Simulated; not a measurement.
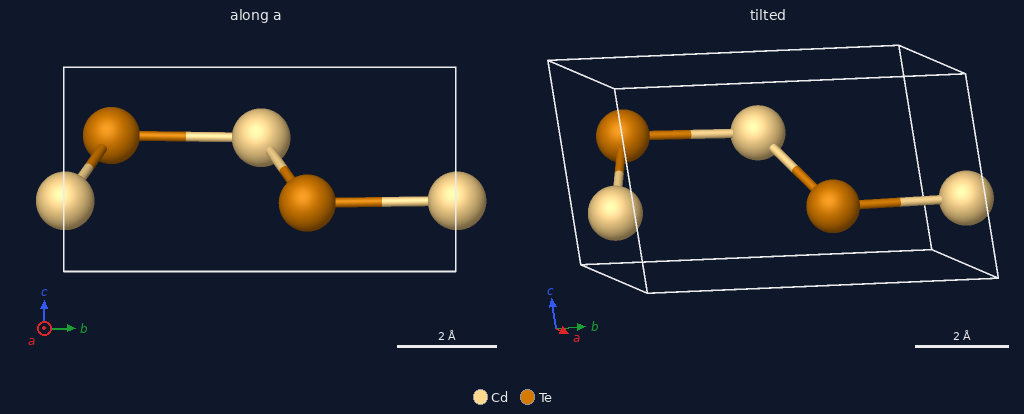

Figure: ball-and-stick view along the a axis and slightly off an axis. The lines enclose the conventional unit cell; boundary atoms appear with their images.

CdTe, space group P2_1 (No. 4), a = 4.75 Å, b = 7.93 Å, c = 4.76 Å, α = 90.00°, β = 119.57°, γ = 90.00°.

Electronic-structure method: DFT PBE, scalar-relativistic, plane waves, PAW. Parameters: plane waves to 420 eV, k-points about 0.17 Å⁻¹ apart, Gaussian smearing of 0.05 eV, no spin polarisation.

What is the electronic character?

Answer. A semiconductor at this level, with a gap of 0.42 eV on the k-mesh (the true edges may lie between mesh points, so the gap can be somewhat smaller).

Under what pressure is the structure?

Answer. The computed pressure is -2.0 GPa (stretched: it would shrink). The stress isn't hydrostatic: its largest component is 2.7 GPa in size.

It goes back to a structure listed in the Materials Project. The cell was then strained or its atoms displaced on purpose. An electronic-structure calculation with the program was run on it.

Cost: the PBE single point behind this (4 atoms in its input) needed 82 s of wall time on one thread (processor not recorded). The command was `dft run input.yaml --threads 1 --pin off --max-ram 1331MiB --backend cpu --events-out ev --progress --plain --runs-dir out`. The program was a development build.
